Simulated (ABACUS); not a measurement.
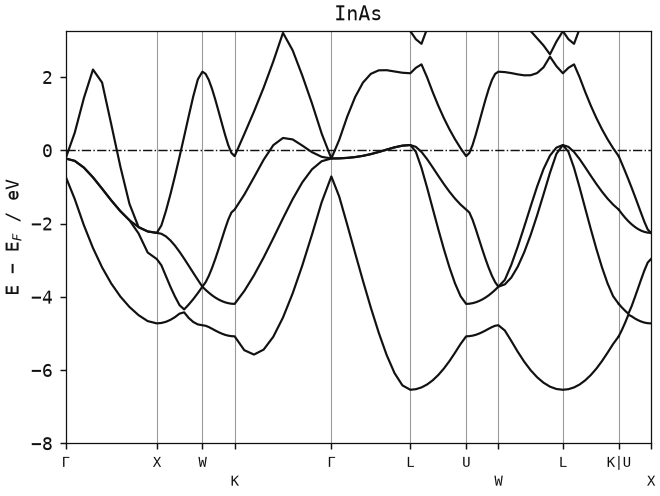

Band structure. Energies are counted from the Fermi level.

**What lattice type does the k path imply?**

A face-centred cubic lattice: the path Γ–X–W–K–Γ–L–U–W–L–K|U–X runs through the special points of its Brillouin zone.

Calculation on rocksalt InAs, space group Fm-3m, 2 atoms in the primitive cell; cubic a = 5.755 Å.

ABACUS; PBE, SPMS ONCV 1.0 PBE, no spin polarisation, no spin-orbit coupling, 1143 eV cutoff, Fermi-Dirac smearing of 0.05 eV.

**Does this material conduct, going by its bands?**

A metal: 3 bands cross the Fermi level along this path.

**On which lines of the path do bands cross the Fermi level?**

Bands cross the Fermi level on Γ–X, X–W, W–K, K–Γ, Γ–L, L–U, U–W, W–L and L–K, and not on U–X.

The density is read from an earlier self-consistent run, whose mesh may be coarse. Spin-orbit coupling is left out, which matters for In and As. The usual form of InAs is zincblende. Bands are joined in order of energy, so crossings between the computed points show as kinks or gaps.

Time and hardware: the ABACUS run behind this (2 atoms in its input, one SCF iteration) took 9.9 s on 4 MPI ranks of Intel Xeon Platinum 8559C (Emerald Rapids). Launch command: `OMP_NUM_THREADS=1 mpirun -np 4 abacus > log`. The host was shared, so the time is rough.
